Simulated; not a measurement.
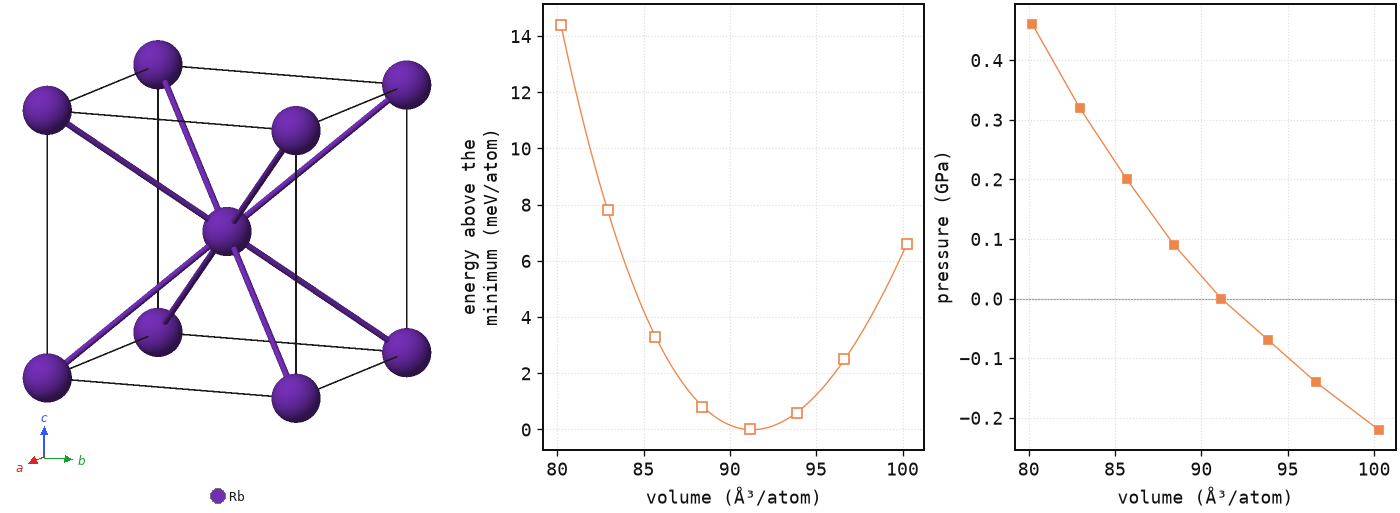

Plotted: energy above the minimum and pressure against volume for Rb, space group Im-3m (No. 229). The conventional cell is drawn beside the plot.

Cell as given: a = 4.910 Å, b = 4.910 Å, c = 4.910 Å, α = 109.47°, β = 109.47°, γ = 109.47°; 1 atom.

Computed with an electronic-structure code: third-order Birch-Murnaghan fit to density functional energies at scaled volumes of the given relaxed cell, shape and atoms relaxed at each volume (as far as symmetry leaves them free); energies count from the fitted minimum; plane waves with PAW datasets, Γ-centred k mesh. Level: PBE, no spin polarisation.

```csv
setting,value
wave cutoff,420 eV
k mesh,10×10×10
occupations,Gaussian
smearing width,0.1 eV
```

Give the values behind the plot as a table.

| volume (Å³/atom) | energy above the minimum (meV/atom) | pressure (GPa) |
| --- | --- | --- |
| 80.2 | 14.4 | 0.46 |
| 82.9 | 7.8 | 0.32 |
| 85.7 | 3.3 | 0.20 |
| 88.4 | 0.8 | 0.09 |
| 91.1 | 0.0 | 0.00 |
| 93.9 | 0.6 | −0.07 |
| 96.6 | 2.5 | −0.14 |
| 100.3 | 6.6 | −0.22 |

Wall times, where recorded: PBE single point (7 runs), 1.2 to 1.9 s each on one thread of Intel Xeon Platinum 8488C (Sapphire Rapids); PBE cell relaxation, 2.4 s on 4 threads of Arm Neoverse V2. The times give a sense of scale, and aren't a controlled comparison. The hosts were shared with other jobs. The program was a development build.
